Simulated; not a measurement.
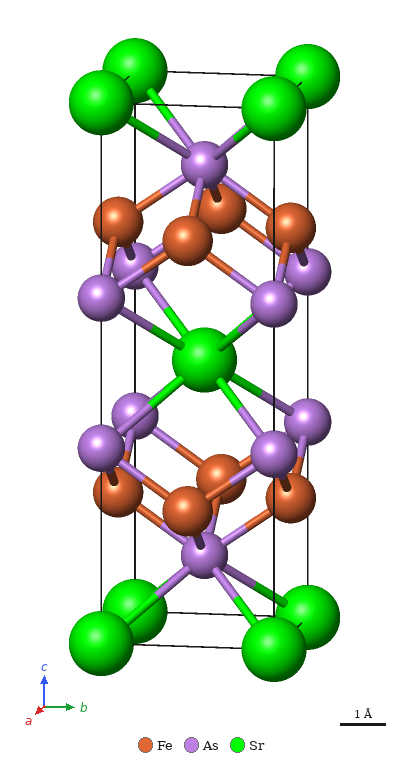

Structure drawing (ball-and-stick), viewed slightly off an axis. Atoms at the boundary of the drawn cell (a repeat of the simulation cell) (the box) are drawn once for each face, edge or corner they touch.

Counted as bonded: As–Fe up to 3.01 Å, As–Sr up to 4.08 Å (cut-off distances).

Find the formula by counting the atoms in the cell.

SrFe₂As₂. The cell holds 2 Sr, 4 Fe, 4 As, counting shared atoms by their share.

How is Sr coordinated?

Each Sr has eight As in a distorted cubic arrangement at about 3.2 Å. Not all metal-metal contacts are counted.

Is the bonded network molecular, chain-like, layered or three-dimensional?

With all bonds counted the structure is a three-dimensional framework. Leaving out the bonds to Sr, what remains is FeAs layers parallel to (001).

Identify the parent structure behind the distortion.

Strictly the space group is Fmmm (No. 69, within 0.01 Å). It is a distorted form of a body-centred tetragonal structure, space group I4/mmm (No. 139) within 0.25 Å: ThCr₂Si₂ type.

Origin of the cell: a structure as deposited in the Crystallography Open Database. Earlier steps of the study may have refined or changed the cell and positions. It went into a calculation with the program.

At this level of theory the cell isn't at rest (force components up to 0.7 eV/Å), so its distances can differ from those at equilibrium, the more so the softer the solid.

Run time: the PBE single point behind this (5 atoms in its input) took 6.4 min of wall time on one thread of Arm Neoverse V1, with a peak memory of 1.4 GiB. Command: `dft run input.yaml --threads 1 --pin off --max-ram 2560MiB --backend cpu --events-out ev --progress --plain --runs-dir out`. The host was shared, so the time is rough. The program was a development build.
